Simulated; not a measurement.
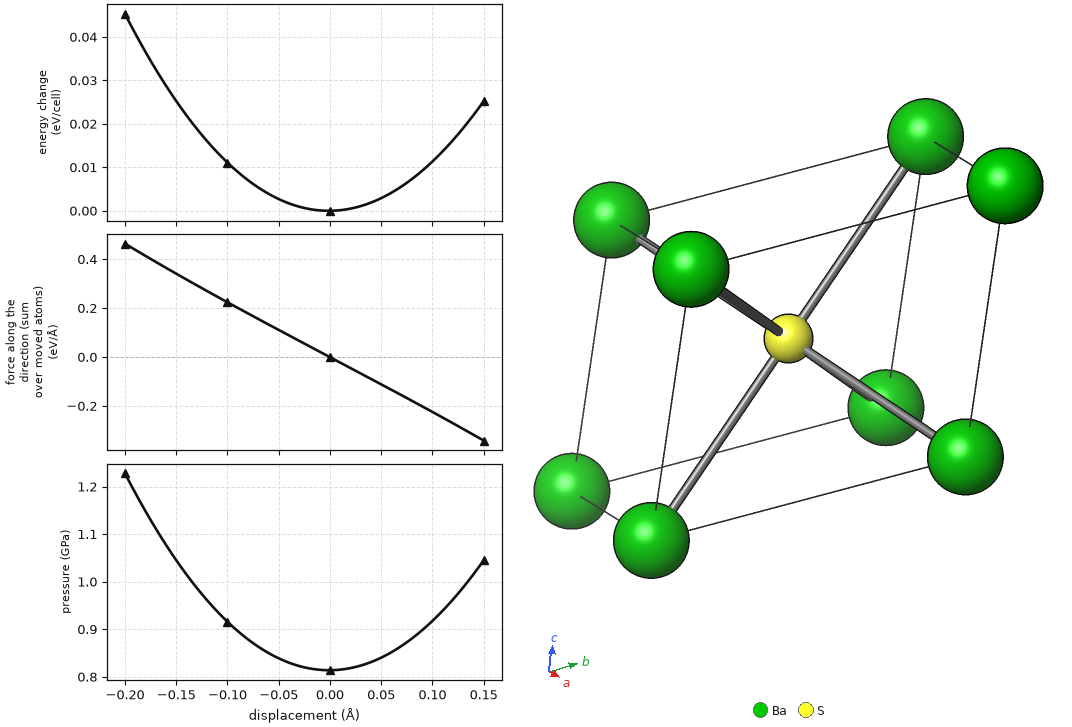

The picture above shows the energy change, force along the direction (sum over moved atoms) and pressure against displacement for BaS, space group Fm-3m (No. 225). The cell is drawn beside the plot.

The given structure:
```yaml
crystal:
  lattice:
    - [0.00000, 3.19375, 3.19375]
    - [3.19375, 0.00000, 3.19375]
    - [3.19375, 3.19375, 0.00000]
  atoms:
    - { symbol: Ba, position: [0.00000, 0.00000, 0.00000] }
    - { symbol: S, position: [0.50000, 0.50000, 0.50000] }
```

Method: all atoms of one element of a crystal moved along a line, all else fixed, by plane-wave density functional theory with PAW datasets, free energies less that of the undisturbed cell, pressure positive in compression; scalar-relativistic. Level: r2SCAN, no spin polarisation.

wave cutoff 500 eV; k mesh 6×6×6; occupations Gaussian; smearing width 0.05 eV; k shift (0, 0, 0) (mesh steps); start as given; moved element Ba; direction (0, −0.7071, −0.7071) (Cartesian unit vector).

Is the starting structure at a minimum along this coordinate?

Answer. Yes: the energy rises on both sides of the starting structure, which is therefore a minimum along this path.

Read off the course of the force along the direction (sum over moved atoms).

Answer. It falls from 0.4636 eV/Å at displacement −0.20 Å to −0.3410 eV/Å at 0.15 Å, and changes sign near 0.00 Å.

Read off the course of the pressure.

Answer. It goes from 1.228 GPa at displacement −0.20 Å to 1.045 GPa at 0.15 Å, not monotonically, with a low of 0.814 GPa at 0.00 Å.

Keep in mind: reference crystal is not relaxed.

Run times: 4 of the runs behind this (r2SCAN single point; inputs of 2 atoms) took 2.8 to 9.2 s of wall time each, on one thread (processor not recorded). The program was a development build.
